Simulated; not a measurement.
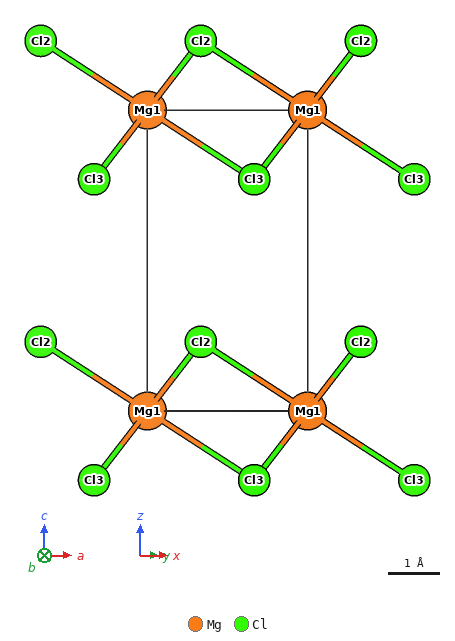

Crystalline MgCl₂ (P-3m1): the ratio of the cell's length along z to its lengths across, counted as 1 for the reference, is changed at fixed volume (a c/a path), with the atoms kept at their fractional coordinates. x, y and z are the Cartesian axes of the input. The picture shows the reference cell. A ball-and-stick model of the cell of the calculation, seen along the b axis.

Theory: DFT PBEsol, scalar-relativistic, plane waves, PAW. Settings: plane-wave cutoff 420 eV; k-point mesh 9 × 9 × 4; occupations gaussian; smearing width 0.05 eV; no spin polarisation. Energies (free energies at the smearing named) are counted from the cell as listed in its source, which wasn't relaxed.

```
CELL_PARAMETERS angstrom
3.64100 0.00000 0.00000
-1.82050 3.15320 0.00000
0.00000 0.00000 5.92700
ATOMIC_POSITIONS crystal
Mg 0.00000 0.00000 0.00000
Cl 0.33333 0.66667 0.23000
Cl 0.66667 0.33333 0.77000
```

**Predict the energy profile (the relative ratio: 0.80, 0.85, 0.92, 0.96, 1.00, 1.05, 1.10, 1.20, 1.30).**

| axial ratio over its reference value | energy change (meV/atom) |
| --- | --- |
| 0.80 | 87.2 |
| 0.85 | 51.1 |
| 0.92 | 16.8 |
| 0.96 | 5.4 |
| 1.00 | 0.0 |
| 1.05 | 1.4 |
| 1.10 | 11.7 |
| 1.20 | 59.1 |
| 1.30 | 141.8 |

Of the computed points the lowest is at the relative ratio 1.00, 0.0 meV/atom. At the ends of the scan the energy is 87.2 meV/atom (0.80) and 141.8 meV/atom (1.30). The distortion keeps the space group P-3m1. At the relative ratio 1.30 the cell of the drawing goes a 3.641 → 3.336 Å, b 3.641 → 3.336 Å, c 5.927 → 7.060 Å.

Time and hardware: 9 of the runs behind this (PBEsol single point; inputs of 3 atoms) took 2.1 to 2.2 s of wall time each (median 2.2 s), on one thread (processor not recorded). The program was a development build.
